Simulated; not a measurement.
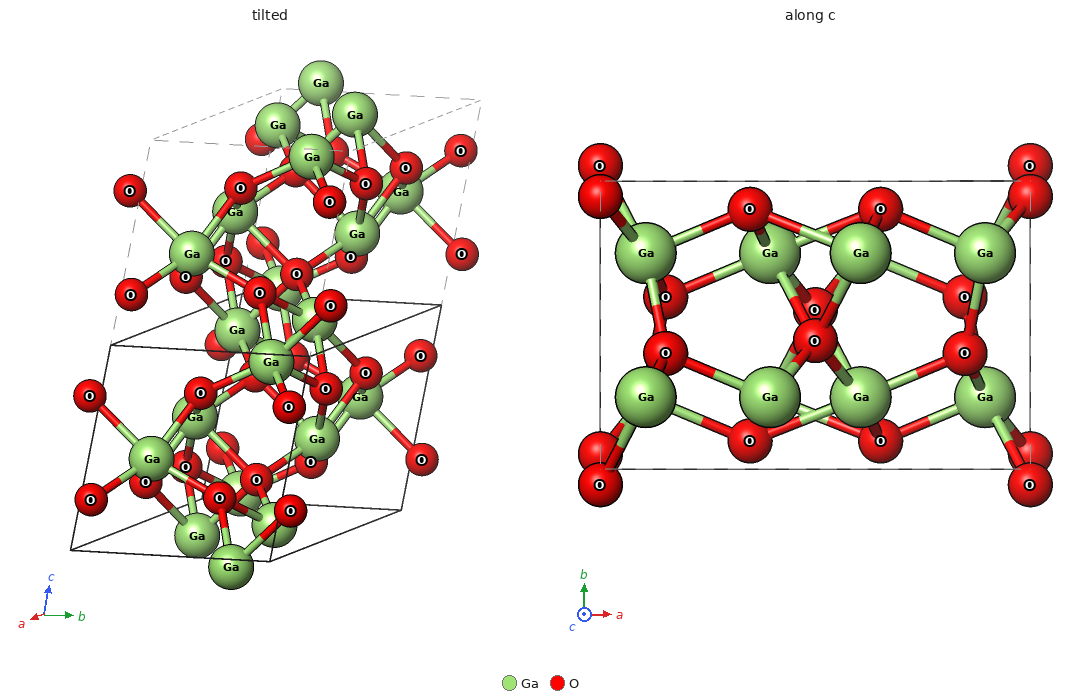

This ball-and-stick model is shown slightly off an axis and along the c axis. The picture spans 1×1×2 cells, one conventional unit cell being drawn with solid lines.

Ga2O3, space group C2/c (No. 15), a = 8.64 Å, b = 4.98 Å, c = 5.20 Å, α = 90.00°, β = 120.57°, γ = 90.00°.

Run with an electronic-structure code, DFT r2SCAN, scalar-relativistic, plane waves, PAW and these settings: a 500 eV plane-wave basis, k-points about 0.26 Å⁻¹ apart, Gaussian smearing of 0.05 eV, no spin polarisation.

Q: Classify it as metallic or gapped, with the value.

A: An insulator at this level, with a gap of 3.51 eV on the k-mesh (the true edges may lie between mesh points, so the gap can be somewhat smaller).

Q: How far is the cell from zero pressure?

A: The computed pressure is 0.6 GPa (compressed: it would expand). The stress isn't hydrostatic: its largest component is 5.6 GPa in size.

The structure comes from a structure as deposited in the Crystallography Open Database. The cell was then strained or its atoms displaced on purpose. It was run through an electronic-structure code as a DFT input.

Time and hardware: the r2SCAN single point behind this (10 atoms in its input) took 19 s of wall time on 2 threads of virtual AMD Turin (Zen 5), with a peak memory of 0.89 GiB. The host was shared with other jobs. The program was a development build.
